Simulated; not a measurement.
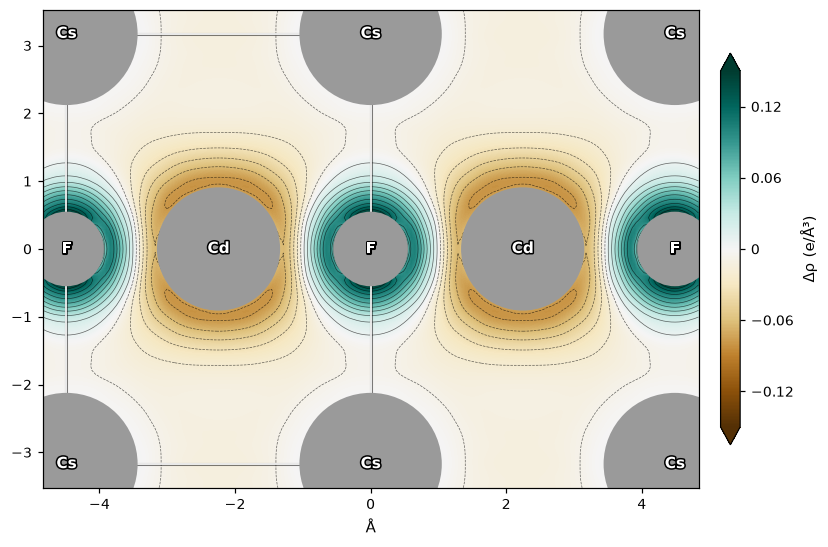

Figure 1: CsCdF$_{3}$. Deformation density (self-consistent density less superposed neutral spherical atoms): a map on the (11̄0) plane of the conventional cell, with grey discs over the atomic cores. Cores are masked to 1.0 Å (Cs), 0.9 Å (Cd) and 0.6 Å (F).

Space group Pm-3m; the calculation finds a residual pressure of about 3 GPa at this fixed cell. The cell comes from a database of computed structures, not from a measurement.

All numbers below come from DFT PBE, scalar-relativistic, plane waves, PAW.

In a PAW calculation such maps are meaningful between the atoms, not at the nuclei.

**Describe the bonding charge.**

Cd–F (2.24 Å): Δρ is −0.03 e/Å³ at the midpoint (close to a masked core, so read it with care). Cs–F (3.17 Å): Δρ is −0.005 e/Å³ at the midpoint, so little or no bond charge builds up halfway. Over the whole cell, outside the masked cores, the largest gain lies at the edge of the masked core of F, and the largest loss, 0.08 e/Å³, lies 1.0 Å from a cadmium nucleus and 1.6 Å from a fluorine one. In all about 0.23 e an atom is rearranged against the free atoms. Bader charges: Cs +0.90, Cd +1.44 and F −0.78 e.

The run behind this (5 atoms in its input) needed 30 s on one thread of Arm Neoverse V1, with a peak memory of 0.37 GiB. Command: `dft run input.yaml --threads 1 --pin off --max-ram 3072MiB --backend cpu --events-out ev --progress --plain --runs-dir out`. The host was shared, and the program was a development build.
